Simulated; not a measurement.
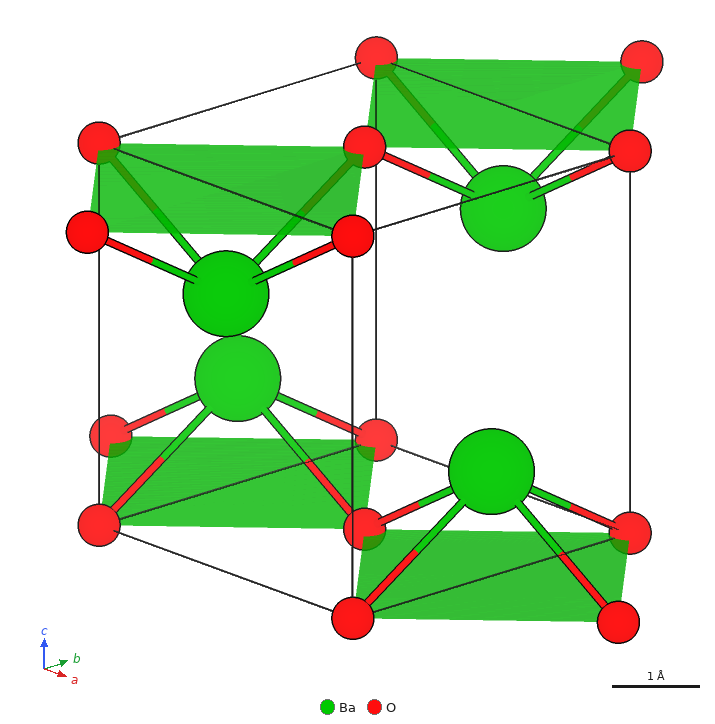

The figure gives a polyhedral picture of the atoms, viewed from a general direction. Lines trace the edges of the conventional unit cell. Some neighbours outside the box are added.

Size of the cell: a = 4.36 Å, b = 4.36 Å, c = 4.71 Å, α = 90.00°, β = 90.00°, γ = 90.00°.

The composition is BaO.

**Give the space group.**

P4/nmm (No. 129), with Ba on 2c and O on 2a.

**What lies around Ba?**

Each Ba has four O at about 2.5 Å.

**Describe the connectivity.**

The contacts within bonding distance build BaO layers parallel to (001).

The structure comes from a structure listed in the Materials Project. The cell was then strained or its atoms displaced on purpose. An electronic-structure calculation with the program was run on it.

At this level of theory the cell isn't at rest (stretched, at -4 GPa and forces up to 1.7 eV/Å), so its distances can differ from those at equilibrium, the more so the softer the solid.

The LDA single point behind this (4 atoms in its input) took 2.1 s of wall time on one thread (processor not recorded). The program was a development build.
